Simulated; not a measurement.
P

The calculation's input:

```
crystal:
  lattice:
    - [0.0, -9.2, 0.0]
    - [0.0, 0.0, -7.4]
    - [18.65, 0.0, 0.0]
  atoms:
    - { symbol: P, position: [0.5, 0.0, 0.1233243968], spin: 3.2 }
    - { symbol: P, position: [0.5, 0.0, 0.6166219839], spin: 3.2 }
    - { symbol: P, position: [0.0, 0.0, 0.8632707775], spin: 3.2 }
    - { symbol: P, position: [0.0, 0.0, 0.3699731903], spin: 3.2 }
    - { symbol: P, position: [0.5, 0.375, 0.8632707775], spin: 3.2 }
    - { symbol: P, position: [0.5, 0.375, 0.3699731903], spin: 3.2 }
    - { symbol: P, position: [0.0, 0.625, 0.1233243968], spin: 3.2 }
    - { symbol: P, position: [0.0, 0.625, 0.6166219839], spin: 3.2 }
basis:
  ecutwfc: 420
kpoints:
  mp_grid: { grid: [3, 4, 2] }
hamiltonian:
  xc: pbesol
scf:
  occupations: { method: gaussian, width: 0.05 }
output:
  forces: true
  stress: true
  eigenvalues: true
  populations: true
  write_density: true
  write_potential: true
  elf: true
  volumetric_format: npy
magnetization:
  spin_polarized: true
```

Run with:

```sh
dft run input.yaml --threads 2 --pin off --max-ram 5120MiB --backend cpu --events-out ev --progress --plain --runs-dir out
```

Below, planes, directions and counts refer to the conventional cell (a = 7.40 Å, b = 9.20 Å, c = 18.65 Å, α = 90.00°, β = 90.00°, γ = 90.00°).

Space group P2₁/m; a cell that goes back to a database of computed crystals (as listed there, or changed since), not necessarily the ambient phase; spin-polarised.

The calculation used an electronic-structure code, DFT PBEsol, scalar-relativistic, plane waves, PAW.

The density is the valence pseudo-density of a PAW calculation; it isn't the true density close to the nuclei.

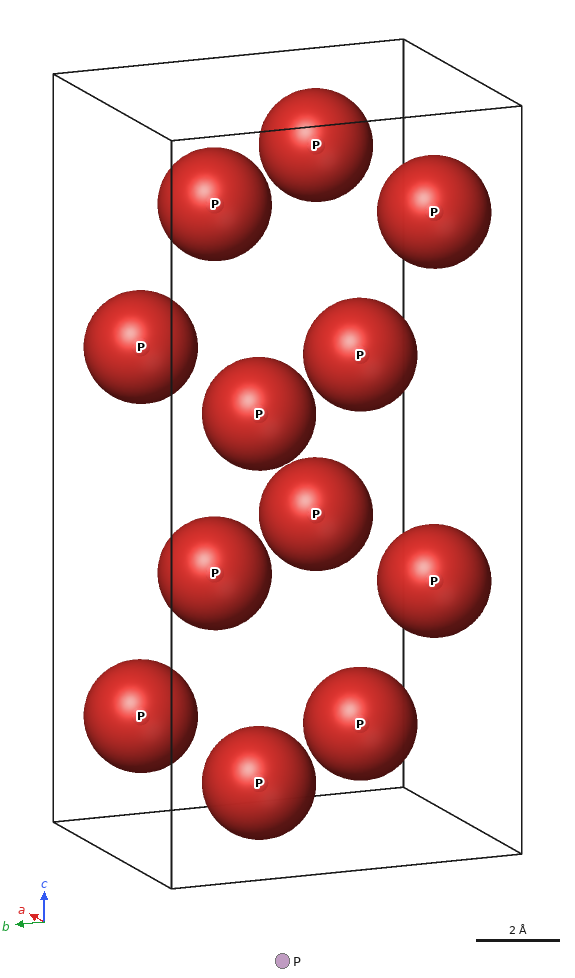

Figure 1. Isosurfaces of the spin density at +0.08 (red) and −0.08 e/Å³ (blue), seen at an oblique angle.

Where is the spin, and how is it ordered?

The largest spin moments sit on P: +2.9 μB (×8) in one cell of 8 atoms: parallel moments (a ferromagnetic arrangement) in this solution. The cell of the calculation (8 atoms) carries 24.0 μB of net spin moment. Only one sign reaches the isovalue.

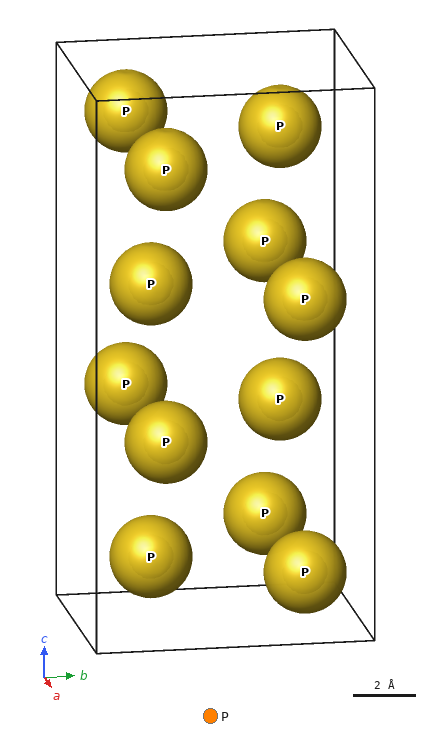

Figure 2. Isosurface of the ELF at 0.85 (yellow), seen slightly off an axis. Only the valence region is drawn (cores and ρ < 0.01 e/Å³ removed).

Describe the localisation domains.

The ELF exceeds this value in eight regions wrapped around P (the valence shell of each), counted in one cell of 8 atoms. Regions shared between cells count once.

Does the calculation make it a metal, or give it a gap?

It is gapped, with a Kohn–Sham gap of 2.2 eV on the k-point mesh (the band edges may lie off the mesh, which would make the gap smaller).

The PBEsol single point behind this (8 atoms in its input) took 35 s on 2 threads of Intel Xeon 6975P-C (Granite Rapids), with a peak memory of 1.9 GiB. The host was shared, so the time is rough. The program was a development build.
